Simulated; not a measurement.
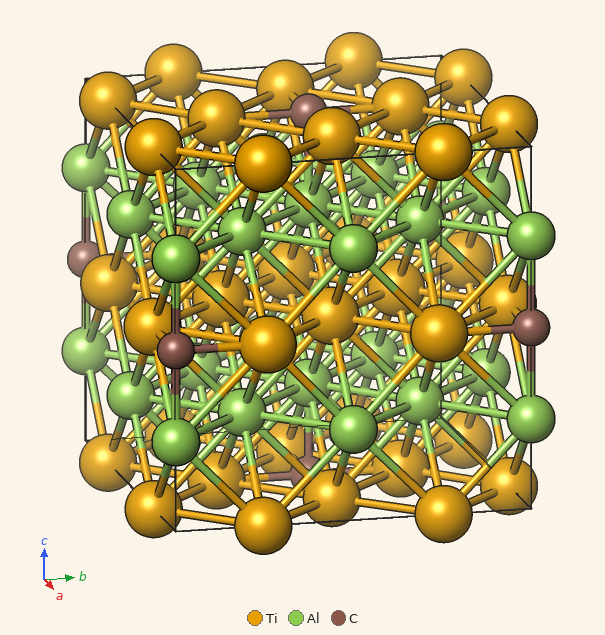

Crystal structure, ball-and-stick style, seen slightly off an axis. The lines enclose the drawn cell (a repeat of the simulation cell); boundary atoms appear with their images. Cell: a = 7.981 Å, b = 7.981 Å, c = 8.157 Å, α = 90.00°, β = 90.00°, γ = 90.00°.

The solid is Ti8Al8C. Within 0.01 Å the space group is I4/mmm (No. 139), body-centred tetragonal. Counting shared atoms by their share gives 16 Ti, 16 Al, 2 C, or 34 atoms.

Its origin is a structure listed in the Materials Project, repeated into a supercell with a point defect put in. Later steps of the study changed the cell or its atoms. The program was used for an electronic-structure calculation on it.

Run time: a run of the PBE path search behind this (17 atoms in its input) took 5.9 min on 4 threads of Intel Xeon 6975P-C (Granite Rapids), with a peak memory of 3.1 GiB. The host was shared, so the time is rough. The program was a development build.
